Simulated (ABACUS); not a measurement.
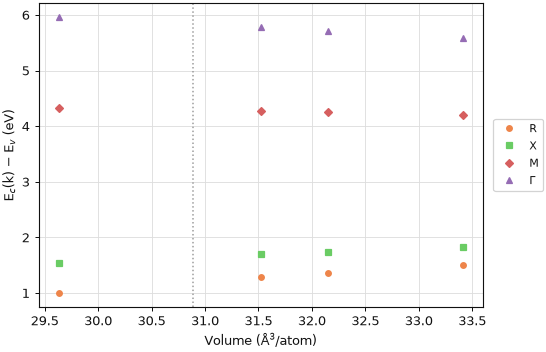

Lowest conduction level at each named k point, counted from the valence-band top at X. One run is left out (dotted line).

System: CsCl-type TlBr, space group Pm-3m, 2 atoms in the cell. The cell is scaled uniformly. Method: PBE, PseudoDojo NC FR 0.4 PBE standard, DZP LCAO (the cutoffs set its grid) basis, spin-orbit coupling, no magnetisation, 4×4×4 k mesh, Fermi-Dirac smearing of 0.05 eV (ABACUS).

| volume | R (eV) | X (eV) | M (eV) | Γ (eV) |
| --- | --- | --- | --- | --- |
| 29.63 Å³/atom | 1.00 | 1.54 | 4.32 | 5.97 |
| 31.52 Å³/atom | 1.29 | 1.70 | 4.27 | 5.78 |
| 32.15 Å³/atom | 1.37 | 1.74 | 4.25 | 5.71 |
| 33.41 Å³/atom | 1.51 | 1.83 | 4.21 | 5.59 |

What does the missing run, at 30.89 Å³/atom, give?

Fits through the other points against the logarithm of the volume give 1.20 eV at R (a parabola), 1.64 eV at X (a straight line), 4.29 eV at M (a straight line) and 5.84 eV at Γ (a straight line). The run itself gives 1.20, 1.65, 4.29 and 5.84 eV, within 0.01 eV of the estimates.

What are the deformation potentials dE/d ln V?

Straight lines against ln V have slopes of +4.3 eV at R, +2.4 eV at X, −1.0 eV at M and −3.1 eV at Γ.

Which of these conduction levels is lowest, and does that change?

The lowest is the one at R, over the whole range, so among these points the gap stays indirect.

The atomic orbitals were generated for these runs and aren't a published set. The basis of atomic orbitals isn't converged, which shifts gaps and empty levels. LDA, GGA and most meta-GGA functionals understate gaps.

Wall-clock times with 2 atoms in the input: PBE band structure with spin-orbit coupling, 7.5 s; PBE equation of state with spin-orbit coupling (4 runs), 9.8 to 12 s each. They ran on 4 MPI ranks of Intel Xeon Platinum 8488C (Sapphire Rapids). The times give a sense of scale, and aren't a controlled comparison. The hosts were shared with other jobs.
